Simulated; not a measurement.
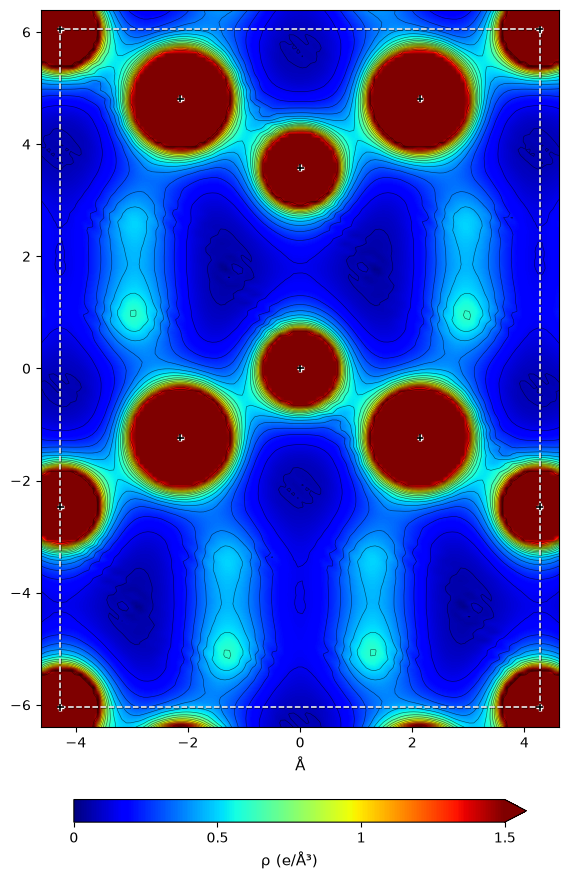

The valence pseudo-density on a plane through atoms (crosses mark nuclei in the plane).

Computed with an electronic-structure code, DFT LDA, scalar-relativistic, plane waves, PAW.

Candidates:
A. Cs2AgSbBr6, a = 10.89 Å, b = 10.89 Å, c = 10.89 Å, α = 90.00°, β = 90.00°, γ = 90.00°. Space group Fm-3m; a cell that goes back to a database of computed crystals (as listed there, or changed since), not necessarily the ambient phase.
B. LaGe12Pt4, a = 8.55 Å, b = 8.55 Å, c = 8.55 Å, α = 90.00°, β = 90.00°, γ = 90.00°. Space group Im-3; a cell that goes back to a database of computed crystals (as listed there, or changed since), not necessarily the ambient phase; computed without spin polarisation.
C. Bi2Rh3S2, a = 11.20 Å, b = 8.25 Å, c = 7.83 Å, α = 90.00°, β = 133.35°, γ = 90.00°. Space group C2/m; a cell that goes back to a database of computed crystals (as listed there, or changed since), not necessarily the ambient phase; computed without spin polarisation.

Which candidate gave the map?

Candidate B: LaGe12Pt4 on the (011̄) plane of the conventional cell, which holds Ge and Pt. Ge–Pt (2.47 Å): ρ is about 0.56 e/Å³ halfway.

Run times: 3 timed runs behind this (LDA cell relaxation; inputs of 10 to 17 atoms) took 40 s to 9.6 min of wall time each, on 4 to 8 threads of AMD EPYC (Zen 3) or Intel Xeon at 2.5 GHz (Skylake/Cascade Lake). The hosts were shared with other jobs. The program was a development build.
